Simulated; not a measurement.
# Bi₂O₃: energy over volume and cell shape

Aim: map the energy of Bi₂O₃ (P-3m1, No. 164; 5 atoms in the cell) over two coordinates, and find its wells, ridges and stiffness.

Method: DFT PBEsol, scalar-relativistic, plane waves, PAW.

17 further runs of the same task are left out: 17 set aside as unsound or not needed.

## Step 1: The structure to begin with

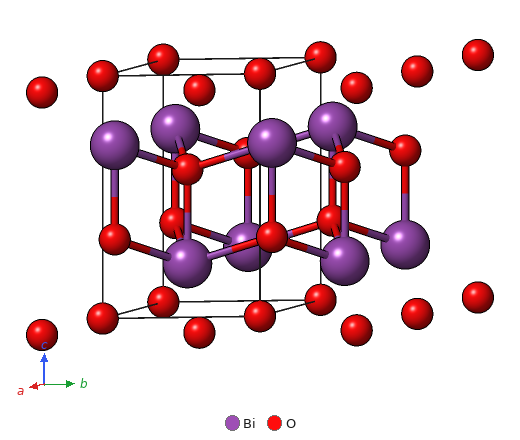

The starting structure, seen slightly off an axis (bismuth purple, oxygen red). 2×2×1 cells are drawn. Atoms on the faces are drawn again on the opposite ones.

Coordinates:

```xyz
5
Lattice="3.8535 0.0000 0.0000 -1.9268 3.3372 0.0000 0.0000 0.0000 5.9273" Properties=species:S:1:pos:R:3 pbc="T T T"
Bi    1.9268    1.1124    4.4839
Bi    0.0000    2.2248    1.4434
O     1.9268    1.1124    2.1841
O     0.0000    2.2248    3.7432
O     0.0000    0.0000    0.0000
```

Source of the structure: the Materials Project (structure only).

## Step 2: Quick check of gap, pressure and forces

Contents of input.yaml:

```yaml
crystal:
  lattice:
    - [3.8535231672, 0.0, 0.0]
    - [-1.9267615836, 3.3372489569, 0.0]
    - [0.0, 0.0, 5.9272598622]
  atoms:
    - { symbol: Bi, position: [0.66666667, 0.33333333, 0.75648235] }
    - { symbol: Bi, position: [0.33333333, 0.66666667, 0.24351765] }
    - { symbol: O, position: [0.66666667, 0.33333333, 0.36848129] }
    - { symbol: O, position: [0.33333333, 0.66666667, 0.63151871] }
    - { symbol: O, position: [0.0, 0.0, 0.0] }
basis:
  ecutwfc: 520.0
kpoints:
  mp_grid: { grid: [6, 6, 4] }
hamiltonian:
  xc: pbesol
scf:
  occupations: { method: gaussian, width: 0.1 }
output:
  forces: true
  stress: true
  eigenvalues: true
```

Command:

```sh
$ dft run input.yaml --threads 1 --pin off --max-ram 2048MiB --backend cpu --events-out ev --progress --plain --runs-dir out
```

The program printed, cut to the lines that bear on the results:

```text
Warning: RAYON_NUM_THREADS=1 ignored (pool sized by the plan → 1); use --threads N
[...]
Pseudopotentials: kind: paw
Pseudopotential: Bi, paw, valence charge 15, recommended cutoff 420 eV (normal), Bi.paw
Pseudopotential: O, paw, valence charge 6, recommended cutoff 420 eV (normal), O.paw
Functional definition: PBEsol
[...]
Crystal: 5 atoms, lattice volume = 76.226 Å³
Basis set: ecut = 520 eV, 2009 PW (Γ), exchange–correlation on 60×60×90 points (8 copies of the dense FFT grid, shifted against one another)
Bands: 29, of which v1, the nominal top of the filled ones, is band 24 counted from 1 (23 counted from 0)
Symmetry: 12 space group operations
Space group: P-3m1 (ITA 164), of the structure as read, at distance tolerance 4.2e-5 Å
[...]
SCF converged after 8 iterations
Free energy (F): -26164.822222 eV
[...]
E sigma→0 (E₀):  -26164.822222 eV
Fermi energy:    11.723170 eV
[...]
--- Forces (eV/Å), atoms counted from 1 ---
  atom   1  Bi     0.00000000     0.00000000     0.07022941
  atom   2  Bi     0.00000000    -0.00000000    -0.07022941
  atom   3  O      0.00000000     0.00000000    -0.00910936
  atom   4  O     -0.00000000    -0.00000000     0.00910936
  atom   5  O     -0.00000000    -0.00000000     0.00000000
[...]
--- Stress (GPa, compression-positive) ---
       -0.660955       0.000000      -0.000000
        0.000000      -0.660955       0.000000
       -0.000000       0.000000      -0.488717
  P = ⅓ Tr σ = -0.6035 GPa (-6.035 kbar)
--- Band table (eV; the first three rows and the last of 24) ---
[...]
```

Wall time 2.4 s (1 thread of Intel Xeon 6975P-C (Granite Rapids), shared host); peak memory 0.4 GiB.

The probe gives pressure -0.6 GPa, largest force 0.07 eV/Å, gap on this mesh 1.05 eV. The gap decides the next run's mesh: 9×9×6 points and a smearing of 0.02 eV.

[end of part 1 of 4]
